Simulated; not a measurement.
# Geometry relaxation, with input and output: SnS₂ (part 1 of 2)

- system: SnS₂ (slab, 27 atoms in the cell)
- method: DFT PBE+D3(BJ), scalar-relativistic, plane waves, PAW, no spin polarisation

The structure derives from an entry of the Crystallography Open Database. The input holds or restrains some coordinates. It belongs to a series of runs on one base structure; here: clean slab, lower planes held.

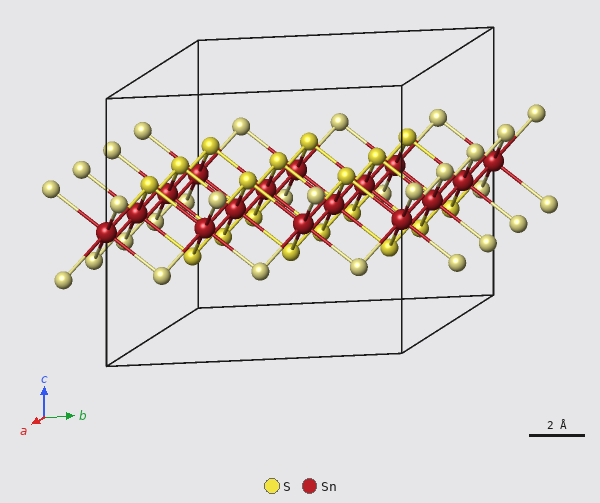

Fig. 1: The input geometry (ball-and-stick view of the cell of the calculation, with the vacuum cut short, seen slightly off an axis; neighbours outside the cell are drawn fainter). An atom can appear more than once, as a periodic image.

## Key numbers

- outcome: converged under the restraints of the input
- electrons treated: 234
- free energy: −70471.4564 eV
- vacuum level above the Fermi level, top face: 5.99 eV
- vacuum level above the Fermi level, bottom face: 5.99 eV
- Fermi energy: −1.957 eV
- gap on the k-point mesh: 1.58 eV
- final volume: 1989.74 Å³
- vacuum level above the Fermi level (upper face): 5.99 eV
- largest force (length of the vector) at the end, held atoms and coordinates included: under 0.001 eV/Å
- hardware: 4 threads of AMD EPYC (Zen 3), 32 GiB of memory available, shared host
- wall time: 37 s (CPU time 2.3 min)
- peak memory: 3.3 GiB

Warnings of the run: the exchange-correlation potential is rough where the density is thin.

## The input
```yaml
crystal:
  lattice:
    - [11.0092244223, 0.0, 0.0]
    - [-5.5046122112, 9.5342680257, 0.0]
    - [0.0, 0.0, 18.9562883987]
  atoms:
    - { symbol: S, position: [0.1111111111, 0.2222222222, 0.4220235434] }
    - { symbol: S, position: [0.1111111111, 0.5555555556, 0.4220235434] }
    - { symbol: S, position: [0.1111111111, 0.8888888889, 0.4220235434] }
    - { symbol: S, position: [0.4444444444, 0.2222222222, 0.4220235434] }
    - { symbol: S, position: [0.4444444444, 0.5555555556, 0.4220235434] }
    - { symbol: S, position: [0.4444444444, 0.8888888889, 0.4220235434] }
    - { symbol: S, position: [0.7777777778, 0.2222222222, 0.4220235434] }
    - { symbol: S, position: [0.7777777778, 0.5555555556, 0.4220235434] }
    - { symbol: S, position: [0.7777777778, 0.8888888889, 0.4220235434] }
    - { symbol: Sn, position: [0.0, 0.0, 0.5] }
    - { symbol: Sn, position: [0.0, 0.3333333333, 0.5] }
    - { symbol: Sn, position: [0.0, 0.6666666667, 0.5] }
    - { symbol: Sn, position: [0.3333333333, 0.0, 0.5] }
    - { symbol: Sn, position: [0.3333333333, 0.3333333333, 0.5] }
    - { symbol: Sn, position: [0.3333333333, 0.6666666667, 0.5] }
    - { symbol: Sn, position: [0.6666666667, 0.0, 0.5] }
    - { symbol: Sn, position: [0.6666666667, 0.3333333333, 0.5] }
    - { symbol: Sn, position: [0.6666666667, 0.6666666667, 0.5] }
    - { symbol: S, position: [0.2222222222, 0.1111111111, 0.5779764566] }
    - { symbol: S, position: [0.2222222222, 0.4444444444, 0.5779764566] }
    - { symbol: S, position: [0.2222222222, 0.7777777778, 0.5779764566] }
    - { symbol: S, position: [0.5555555556, 0.1111111111, 0.5779764566] }
    - { symbol: S, position: [0.5555555556, 0.4444444444, 0.5779764566] }
    - { symbol: S, position: [0.5555555556, 0.7777777778, 0.5779764566] }
    - { symbol: S, position: [0.8888888889, 0.1111111111, 0.5779764566] }
    - { symbol: S, position: [0.8888888889, 0.4444444444, 0.5779764566] }
    - { symbol: S, position: [0.8888888889, 0.7777777778, 0.5779764566] }
basis:
  ecutwfc: 420
kpoints:
  mp_grid: { grid: [2, 2, 1] }
hamiltonian:
  xc: pbe
  dispersion: d3bj
scf:
  occupations: { method: gaussian, width: 0.05 }
output:
  forces: true
  eigenvalues: true
  write_density: true
  write_potential: true
  elf: true
  volumetric_format: npy
relax:
  adjacent_minimum: "off"
  f_tol: 0.03
  max_steps: 70
  constraints: [{ sites: [0, 1, 2, 3, 4, 5, 6, 7, 8] }]
efield:
  axis: 3
  dipole_correction: true
  ramp_width: 0.04
```

Launched with:
```bash
dft run input.yaml --threads 4 --pin off --max-ram 10240MiB --backend cpu --events-out ev --progress --plain --runs-dir out
```

## The program's output
```
Engine: dft, x86_64-unknown-linux-gnu
Pseudopotentials: kind: paw
Pseudopotential: S, paw, valence charge 6, recommended cutoff 420 eV (normal), S.paw
Pseudopotential: Sn, paw, valence charge 14, recommended cutoff 420 eV (normal), Sn.paw
Functional definition: PBE
  parameter kappa = 0.804
  parameter beta = 0.06672455060314922
  exchange = pbe_x(kappa = kappa, mu = beta*pi^2/3)
  correlation = pbe_c(beta = beta)
Crystal: 27 atoms, lattice volume = 1989.745 Å³
Basis set: ecut = 420 eV, 38967 PW (Γ), exchange–correlation on 150×150×256 points (8 copies of the dense FFT grid, shifted against one another)
Bands: 144, of which v1, the nominal top of the filled ones, is band 117 counted from 1 (116 counted from 0)
Symmetry: 54 space group operations
k-points: 2 of 4
Non-local potential: S, projectors of the file, l = 0: 2, l = 1: 2, l = 2: 2
Non-local potential: Sn, projectors of the file, l = 0: 2, l = 1: 2, l = 2: 2, l = 3: 2
PAW form: soft (Blöchl's): semilocal exchange-correlation on the pseudo side does not see the compensation charge
PAW one-centre angular grid: S, 110 points (default); XC on 64 Gauss nodes
PAW one-centre angular grid: Sn, 590 points (default); XC on 64 Gauss nodes
Initial density: superposition of atomic densities (neutral atoms: chi_scale 0, normalization atom), corrected by the library's trained network
Initial wavefunctions: pseudopotential atomic-orbital guess
Functional: x = pbe(κ = 0.804, μ = 0.2195149727645171), c = pbe(β = 0.06672455060314922)
SCF iter   1: F=—  HF=-70471.461446 eV  |F-HF|=—  |Δ(HF+E_count)|=         —  Δρ=9.33e-4  dr2=3.60e-2  ethr=1.77e-3  p=0.000 e·Å  D=5.78e-14 V/Å  ΔV_dip=-0.00 eV  dr2_dipole=2.59e-8  V_vac-E_F(+/−)=5.75/5.75 eV  ⟨swp⟩=8.5  Hψ=1386  notcnv=0  defer=11
efield: sawtooth ramp at fractional position 0.9800 (placed from the atoms, in the widest stretch of the axis that holds none; the zero of the levels goes with the place), width 0.0400; the density the first Hamiltonian is built on has a dipole p = 0.000 e·Å; the dipole correction subtracts the counter field D = 5.78e-14 V/Å, which shifts the + side's vacuum level by -0.00 eV against the − side's; the planar-averaged density in the ramp window peaks in size at 1.3e-5 e/Å³
preconditioner: auto → Resta (q_TF=auto, 1.910 Å⁻¹)  ε∞=1.7  [insulator: Δε(μ)=1.579 eV  Ē_g=15.458 eV  σ=0.050 eV  W_gap=1.00  n_scr=244 (ndim 8)  ℏωp=12.7 eV  f_vac=0.659  D(μ)=0.00/eV (n_scr^D=0)  ε∞_Penn≈1.7  vacuum switching on, ρ_ref=1.7e-2 e/Å³]
SCF iter   2: F=—  HF=-70471.445701 eV  |F-HF|=—  |Δ(HF+E_count)|=   1.57e-2  Δρ=4.30e-4  dr2=5.07e-3  ethr=1.54e-5  p=0.000 e·Å  D=2.13e-5 V/Å  ΔV_dip=-0.00 eV  dr2_dipole=1.72e-7  V_vac-E_F(+/−)=5.89/5.89 eV  ⟨swp⟩=2.0  Hψ=510  notcnv=0  defer=30
SCF iter   3: F=—  HF=-70471.452458 eV  |F-HF|=—  |Δ(HF+E_count)|=   6.76e-3  Δρ=1.63e-4  dr2=9.90e-4  ethr=2.17e-6  p=-0.001 e·Å  D=-5.96e-5 V/Å  ΔV_dip=0.00 eV  dr2_dipole=1.60e-6  V_vac-E_F(+/−)=5.95/5.95 eV  ⟨swp⟩=3.0  Hψ=592  notcnv=0  defer=30
SCF iter   4: F=—  HF=-70471.454893 eV  |F-HF|=—  |Δ(HF+E_count)|=   2.44e-3  Δρ=5.88e-5  dr2=9.49e-5  ethr=4.23e-7  p=0.001 e·Å  D=1.32e-4 V/Å  ΔV_dip=-0.00 eV  dr2_dipole=7.42e-6  V_vac-E_F(+/−)=5.98/5.98 eV  ⟨swp⟩=2.5  Hψ=354  notcnv=0  defer=30
SCF iter   5: F=—  HF=-70471.455114 eV  |F-HF|=—  |Δ(HF+E_count)|=   2.21e-4  Δρ=3.81e-5  dr2=1.85e-4  ethr=4.06e-8  p=-0.004 e·Å  D=-3.39e-4 V/Å  ΔV_dip=0.01 eV  dr2_dipole=4.90e-5  V_vac-E_F(+/−)=5.99/5.98 eV  ⟨swp⟩=3.0  Hψ=484  notcnv=0  defer=30
SCF iter   6: F=—  HF=-70471.455094 eV  |F-HF|=—  |Δ(HF+E_count)|=   2.01e-5  Δρ=1.82e-5  dr2=3.59e-5  ethr=4.06e-8  p=0.002 e·Å  D=1.48e-4 V/Å  ΔV_dip=-0.00 eV  dr2_dipole=9.01e-6  V_vac-E_F(+/−)=5.99/5.99 eV  ⟨swp⟩=2.0  Hψ=332  notcnv=0  defer=30
SCF iter   7: F=-70471.455089 eV  HF=-70471.455090 eV  |F-HF|=8.18e-7  |Δ(HF+E_count)|=   4.76e-6  Δρ=5.14e-6  dr2=1.66e-6  ethr=9.62e-9  p=0.000 e·Å  D=2.90e-5 V/Å  ΔV_dip=-0.00 eV  dr2_dipole=3.79e-7  V_vac-E_F(+/−)=5.99/5.99 eV  ⟨swp⟩=28.5  Hψ=3467  notcnv=0
SCF 1 converged in 7 iterations: F = -70471.455089 eV  dr2 = 1.66e-6
  Residual-converged pass: ⟨swp⟩=1.0  Hψ=319  notcnv=0  max |occ|·‖R‖ = 6.9e-9 eV (tolerance 1.0e-8 eV)  dr2=1.66e-6  dr2_onsite=7.12e-8  max |Δocc| = 6.6e-118
  greatest PAW one-centre occupation: 0.993 electrons in one spin orbital (limit 2), on the Sn atom at site 17 (counted from 0), in its partial waves of l = 2
relax step   1: F+E_penalty+E_count = -70471.45508873 eV  Δ(F+E_penalty+E_count) = +0.000e0 eV  max|allowed force component| = 3.948e-2 eV/Å  Δτ_max = 0.0000 Å  (7 SCF iters, dr2 threshold 2.25e-5 eV, accepted)
Initial density: handed on by an earlier stage of this run
Initial wavefunctions: those handed on with the density
iter 1 solved again at ethr=1.16e-6 eV; its pass at ethr=3.10e-3 eV (dr2=2.72e-3 eV) is discarded
SCF iter   1: F=—  HF=-70471.454144 eV  |F-HF|=—  |Δ(HF+E_count)|=         —  Δρ=4.48e-4  dr2=2.99e-3  ethr=1.16e-6  p=0.000 e·Å  D=2.90e-5 V/Å  ΔV_dip=-0.00 eV  dr2_dipole=5.67e-5  V_vac-E_F(+/−)=5.99/5.99 eV  ⟨swp⟩=3.0  Hψ=840  notcnv=0  defer=36
efield: sawtooth ramp at fractional position 0.9800 (handed on by an earlier solve), width 0.0400; the density the first Hamiltonian is built on has a dipole p = 0.000 e·Å; the dipole correction subtracts the counter field D = 2.90e-5 V/Å, which shifts the + side's vacuum level by -0.00 eV against the − side's; the planar-averaged density in the ramp window peaks in size at 1.0e-7 e/Å³
preconditioner: auto → Resta (q_TF=auto, 1.910 Å⁻¹)  ε∞=1.7  [insulator: Δε(μ)=1.566 eV  Ē_g=15.445 eV  σ=0.050 eV  W_gap=1.00  n_scr=244 (ndim 8)  ℏωp=12.7 eV  f_vac=0.657  D(μ)=0.00/eV (n_scr^D=0)  ε∞_Penn≈1.7  vacuum switching on, ρ_ref=1.7e-2 e/Å³]
SCF iter   2: F=—  HF=-70471.453618 eV  |F-HF|=—  |Δ(HF+E_count)|=   5.26e-4  Δρ=2.03e-4  dr2=1.19e-3  ethr=1.16e-6  p=-0.010 e·Å  D=-9.50e-4 V/Å  ΔV_dip=0.02 eV  dr2_dipole=2.17e-4  V_vac-E_F(+/−)=6.00/5.98 eV  ⟨swp⟩=2.0  Hψ=329  notcnv=0  defer=36
SCF iter   3: F=—  HF=-70471.453780 eV  |F-HF|=—  |Δ(HF+E_count)|=   1.62e-4  Δρ=1.85e-4  dr2=2.67e-3  ethr=5.07e-7  p=0.012 e·Å  D=1.11e-3 V/Å  ΔV_dip=-0.02 eV  dr2_dipole=6.56e-4  V_vac-E_F(+/−)=5.98/6.00 eV  ⟨swp⟩=2.0  Hψ=332  notcnv=0  defer=36  recentre
SCF iter   4: F=—  HF=-70471.453392 eV  |F-HF|=—  |Δ(HF+E_count)|=   3.88e-4  Δρ=3.04e-5  dr2=2.03e-5  ethr=5.07e-7  p=-0.002 e·Å  D=-1.45e-4 V/Å  ΔV_dip=0.00 eV  dr2_dipole=2.62e-6  V_vac-E_F(+/−)=5.99/5.99 eV  ⟨swp⟩=2.0  Hψ=332  notcnv=0  defer=36
SCF iter   5: F=—  HF=-70471.454572 eV  |F-HF|=—  |Δ(HF+E_count)|=   1.18e-3  Δρ=1.24e-5  dr2=2.20e-6  ethr=8.67e-9  p=-0.000 e·Å  D=-3.64e-5 V/Å  ΔV_dip=0.00 eV  dr2_dipole=4.15e-10  V_vac-E_F(+/−)=5.99/5.99 eV  ⟨swp⟩=2.0  Hψ=396  notcnv=0  defer=36
SCF iter   6: F=—  HF=-70471.454572 eV  |F-HF|=—  |Δ(HF+E_count)|=   2.13e-7  Δρ=2.93e-6  dr2=1.63e-7  ethr=9.40e-10  p=-0.000 e·Å  D=-3.64e-5 V/Å  ΔV_dip=0.00 eV  dr2_dipole=5.80e-9  V_vac-E_F(+/−)=5.99/5.99 eV  ⟨swp⟩=2.5  Hψ=510  notcnv=0  defer=36
SCF iter   7: F=-70471.454572 eV  HF=-70471.454572 eV  |F-HF|=1.57e-9  |Δ(HF+E_count)|=   5.81e-8  Δρ=7.26e-7  dr2=6.60e-9  ethr=4.27e-11  p=-0.000 e·Å  D=-3.82e-5 V/Å  ΔV_dip=0.00 eV  dr2_dipole=2.03e-10  V_vac-E_F(+/−)=5.99/5.99 eV  ⟨swp⟩=19.5  Hψ=2407  notcnv=0
SCF 2 converged in 7 iterations: F = -70471.454572 eV  dr2 = 6.60e-9
relax step   2: F+E_penalty+E_count = -70471.45457248 eV  Δ(F+E_penalty+E_count) = +5.163e-4 eV  max|allowed force component| = 4.750e-2 eV/Å  Δτ_max = 0.0159 Å  (7 SCF iters, rejected (line search))
SCF iter   1: F=—  HF=-70471.455440 eV  |F-HF|=—  |Δ(HF+E_count)|=         —  Δρ=2.43e-4  dr2=8.88e-4  ethr=3.78e-6  p=-0.000 e·Å  D=-3.82e-5 V/Å  ΔV_dip=0.00 eV  dr2_dipole=1.64e-5  V_vac-E_F(+/−)=5.99/5.99 eV  ⟨swp⟩=3.5  Hψ=748  notcnv=0  defer=36
efield: sawtooth ramp at fractional position 0.9800 (handed on by an earlier solve), width 0.0400; the density the first Hamiltonian is built on has a dipole p = -0.000 e·Å; the dipole correction subtracts the counter field D = -3.82e-5 V/Å, which shifts the + side's vacuum level by +0.00 eV against the − side's; the planar-averaged density in the ramp window peaks in size at 7.9e-8 e/Å³
preconditioner: auto → Resta (q_TF=auto, 1.910 Å⁻¹)  ε∞=1.7  [insulator: Δε(μ)=1.579 eV  Ē_g=15.459 eV  σ=0.050 eV  W_gap=1.00  n_scr=244 (ndim 8)  ℏωp=12.7 eV  f_vac=0.658  D(μ)=0.00/eV (n_scr^D=0)  ε∞_Penn≈1.7  vacuum switching on, ρ_ref=1.7e-2 e/Å³]
SCF iter   2: F=—  HF=-70471.455286 eV  |F-HF|=—  |Δ(HF+E_count)|=   1.55e-4  Δρ=1.07e-4  dr2=3.47e-4  ethr=3.79e-7  p=0.005 e·Å  D=4.87e-4 V/Å  ΔV_dip=-0.01 eV  dr2_dipole=6.49e-5  V_vac-E_F(+/−)=5.98/5.99 eV  ⟨swp⟩=3.0  Hψ=558  notcnv=0  defer=36
SCF iter   3: F=—  HF=-70471.455323 eV  |F-HF|=—  |Δ(HF+E_count)|=   3.73e-5  Δρ=9.99e-5  dr2=7.56e-4  ethr=1.48e-7  p=-0.007 e·Å  D=-6.11e-4 V/Å  ΔV_dip=0.01 eV  dr2_dipole=1.85e-4  V_vac-E_F(+/−)=5.99/5.98 eV  ⟨swp⟩=2.0  Hψ=345  notcnv=0  defer=36  recentre
SCF iter   4: F=—  HF=-70471.455226 eV  |F-HF|=—  |Δ(HF+E_count)|=   9.71e-5  Δρ=1.69e-5  dr2=6.37e-6  ethr=1.48e-7  p=0.001 e·Å  D=5.61e-5 V/Å  ΔV_dip=-0.00 eV  dr2_dipole=8.91e-7  V_vac-E_F(+/−)=5.99/5.99 eV  ⟨swp⟩=2.0  Hψ=332  notcnv=0  defer=36
SCF iter   5: F=—  HF=-70471.456377 eV  |F-HF|=—  |Δ(HF+E_count)|=   1.15e-3  Δρ=6.12e-6  dr2=5.37e-7  ethr=2.72e-9  p=-0.000 e·Å  D=-4.30e-6 V/Å  ΔV_dip=0.00 eV  dr2_dipole=1.87e-9  V_vac-E_F(+/−)=5.99/5.99 eV  ⟨swp⟩=2.0  Hψ=396  notcnv=0  defer=36
SCF iter   6: F=-70471.456377 eV  HF=-70471.456377 eV  |F-HF|=1.40e-8  |Δ(HF+E_count)|=   8.46e-8  Δρ=1.74e-6  dr2=3.92e-8  ethr=4.27e-11  p=-0.000 e·Å  D=-3.98e-6 V/Å  ΔV_dip=0.00 eV  dr2_dipole=5.86e-11  V_vac-E_F(+/−)=5.99/5.99 eV  ⟨swp⟩=18.5  Hψ=2547  notcnv=0
SCF 3 converged in 6 iterations: F = -70471.456377 eV  dr2 = 3.92e-8
relax step   3: F+E_penalty+E_count = -70471.45637677 eV  Δ(F+E_penalty+E_count) = -1.288e-3 eV  max|allowed force component| = 3.661e-4 eV/Å  Δτ_max = 0.0073 Å  (6 SCF iters, accepted)
```

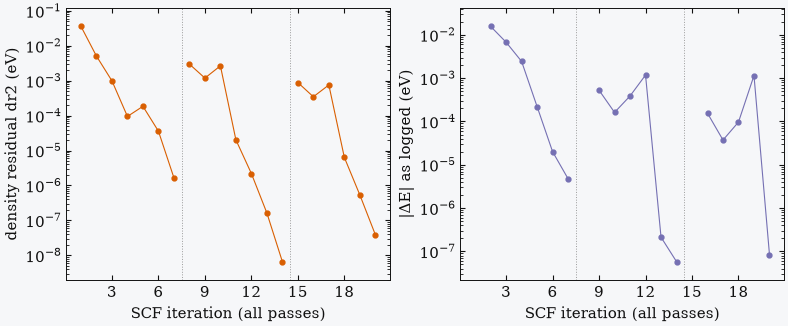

Fig. 2: Convergence of the self-consistent field: density residual dr2 and size of the energy change against the SCF iteration. The dotted lines part the SCF passes of the relaxation: geometry steps, rejected trials and re-solves on a re-selected basis. The passes take 7, 7 and 6 iterations.

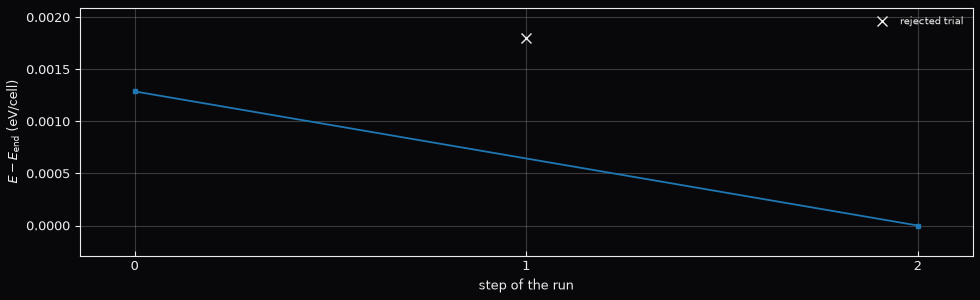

Fig. 3: Progress of the restrained relaxation, step by step (the first geometry is step 0 here and step 1 in the log). Over 2 geometry steps the energy falls by 1.3 meV per cell of the calculation. Largest force component: 0.039 eV/Å at the start, 0.00037 eV/Å at the end. The line search rejected the trial step at point 1 (counted from 0) and went back. The largest moves, 0.007 Å, are those of 9 atoms (S19, S20, S21, S22 and others). By element the largest moves are S 0.007 Å, Sn 0.004 Å. The cell stays as it was. (Atoms are counted from 1 in the order of the input.)

```
WARN: The output density's exchange-correlation potential varies sharply where the density is thin. Do not read a vacuum level from v_tot or v_xc, or from such a field of the output density. On a cell that repeats whose density bears no net charge and no dipole along the vacuum's axis use v_es (v_loc + v_h of the components); under efield.dipole_correction with no amplitude use v_es + v_field, which holds any external_charges[].barrier, or the levels of the report's work_function block, which leave it out; under a non-zero efield.amplitude the vacuum is tilted and has no level; on a cell that repeats and bears such a dipole with no correction it is tilted too, and efield.dipole_correction with no amplitude gives each side of its ramp a level where efield: is served; in a cell that repeats whose density bears a net charge (total_charge, or a fill off its count) it is curved and has none; of a slab under crystal.periodic whose density bears no net charge use v_es, which has a level on each side, short of where the two are joined; of another it falls or rises all the way out and has none; of a slab beside external_charges read slab_vacuum_level instead, which it has where they leave it neutral. The grid or the basis barely resolves most such structure, and the values can differ between equally converged runs; as a rule a tighter scf.convergence.dr2_threshold does not remove it. Where the density itself ripples (under the LDA too) a higher basis.ecutwfc lessens it. The files hold the spikes' plane waves up to the density's cutoff. Files: v_tot_of_output_density and the like, and their columns of v_z.tsv (output.write_potential); v_xc_of_output_density and the like, and their columns of v_comp_z.tsv (output.write_potential_components). Measured: with its Gaussian average of σ = 0.25 Å subtracted twice, the exchange-correlation potential is over 0.1 eV at 18 of the grid points where the equally averaged density (valence and model cores) is under 1e-3 e/Å³, and 0.203 eV at the most among them, at an averaged density of 1.0e-8 e/Å³. See output.write_potential in the manual, Limitations
SCF converged after 6 iterations
Free energy (F): -70471.456377 eV
Harris-Foulkes:  -70471.456377 eV  (|F-HF|=1.40e-8)
Internal energy: -70471.456377 eV  (E = F + TS)
E sigma→0 (E₀):  -70471.456377 eV
Fermi energy:    -1.956747 eV
Dipole field:    D = -0.000001 V/Å  (p = -0.000008 e·Å, saw-weighted, corrected)
Work function:   Φ+ = 5.9873 eV   Φ− = 5.9873 eV
Levels:          The Fermi level and band energies are counted from a zero that moves with the ramp; work functions are not
--- Per-component energies (eV) ---
  E_band       = -3186.268848
  E_kinetic    = 3599.233719
  E_local      = -103758.235721  (includes V_loc(G=0)·N_el)
  E_nonlocal   = 242.374147
  E_hartree    = 51259.807920
  E_xc         = -5169.031530
  E_vxc        = -2414.049920  (∫ρ·V_xc dr)
  E_paw        = -48089.550784  (= ΣΔE_a)
  E_vpaw       = -3375.198119  (= ΣTr[D̂ρ^β])
  E_aug_tail   = 0.000025  (compensation charges beyond the density's cutoff)
  E_efield     = 0.000000  (sawtooth field / dipole correction)
  E_vefield    = 0.000001  (∫n·V_field dr)
  E_ewald      = 31450.202158
  E_disp       = -6.256311  (pairwise vdW)
  E_smearing   = -0.000000  (= −TS)
  E_closure    = 0.000000  (closes the sum)
  Σ components = -70471.456377   (vs F -70471.456377, Δ=0.00e0)
```
